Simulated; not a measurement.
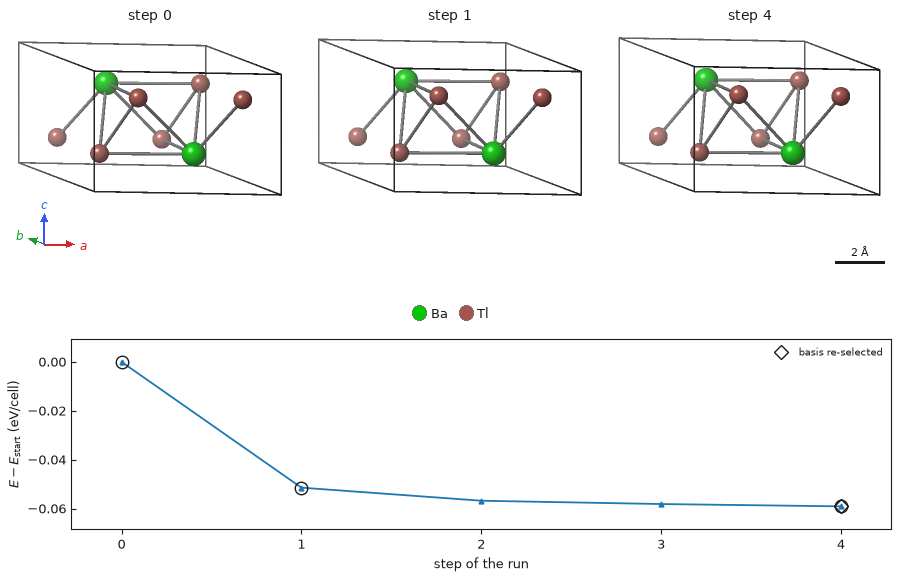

Frames of a relaxation of a crystal of BaTl₃ (built on the database_194 type), marked on the history of the run. A ball-and-stick model of the cell of the calculation, seen slightly off an axis.

Case: structure listed in a database for this formula (P6_3/mmc, No. 194).

Theory: DFT PBE, scalar-relativistic, plane waves, PAW.

Input
```yaml
crystal:
  lattice:
    - [7.8222033998, 0.0, 0.0]
    - [-3.9111016999, 6.7742268578, 0.0]
    - [0.0, 0.0, 5.08393808]
  atoms:
    - { symbol: Ba, position: [0.33333333, 0.66666667, 0.75] }
    - { symbol: Ba, position: [0.66666667, 0.33333333, 0.25] }
    - { symbol: Tl, position: [0.14687964, 0.29375928, 0.25] }
    - { symbol: Tl, position: [0.70624072, 0.85312036, 0.25] }
    - { symbol: Tl, position: [0.14687964, 0.85312036, 0.25] }
    - { symbol: Tl, position: [0.85312036, 0.70624072, 0.75] }
    - { symbol: Tl, position: [0.29375928, 0.14687964, 0.75] }
    - { symbol: Tl, position: [0.85312036, 0.14687964, 0.75] }
basis:
  ecutwfc: 420
kpoints:
  mp_grid: { grid: [6, 6, 8] }
hamiltonian:
  xc: pbe
scf:
  occupations: { method: gaussian, width: 0.1 }
output:
  forces: true
  stress: true
  eigenvalues: true
relax:
  adjacent_minimum: "off"
  f_tol: 0.01
  max_steps: 80
  cell: { stress_tol: 0.05 }
```

Command:
```bash
dft run input.yaml --threads 1 --pin off --max-ram 2560MiB --backend cpu --events-out ev --progress --plain --runs-dir out
```

> Describe the path.

Over 3 accepted moves (4 points after the start) the energy falls by 59.1 meV per cell of the calculation. Largest force component: 0.12 eV/Å at the start, 0.0051 eV/Å at the end. Pressure: 1.00 GPa at the start and 0.00 GPa at the end. The SCF was repeated once at an unchanged geometry on a basis and grid sized afresh for the cell, which shifted the energy by 0.9 meV per cell of the calculation at most. The largest moves relative to the cell, 0.038 Å, are those of Tl3, Tl4, Tl5, Tl6, Tl7 and Tl8. Tl3 goes along [1 2 0]. Ba stays in place. The drawn cell changes as follows: a = b 7.822 → 7.759 Å (−0.8 %), c 5.084 → 5.271 Å (+3.7 %); the volume changes by +2.0 %. Among the contacts that change: Tl3–Tl7 3.228 → 3.316 Å, Tl3–Tl4 3.447 → 3.485 Å, Ba1–Tl6 3.920 → 3.886 Å, Ba1–Tl3 3.584 → 3.610 Å. The space group stays P6_3/mmc (No. 194). The run took 3.4 min on 1 thread of Arm Neoverse V1, with other jobs on the host, peak memory 0.73 GiB. Energy changes below include the shifts from bases selected anew. From step 0 to 1: Tl atoms move most (0.03 Å), volume +2.4 %, energy −51.4 meV per cell of the calculation. From step 1 to 4: volume −0.4 %, energy −7.7 meV per cell of the calculation.
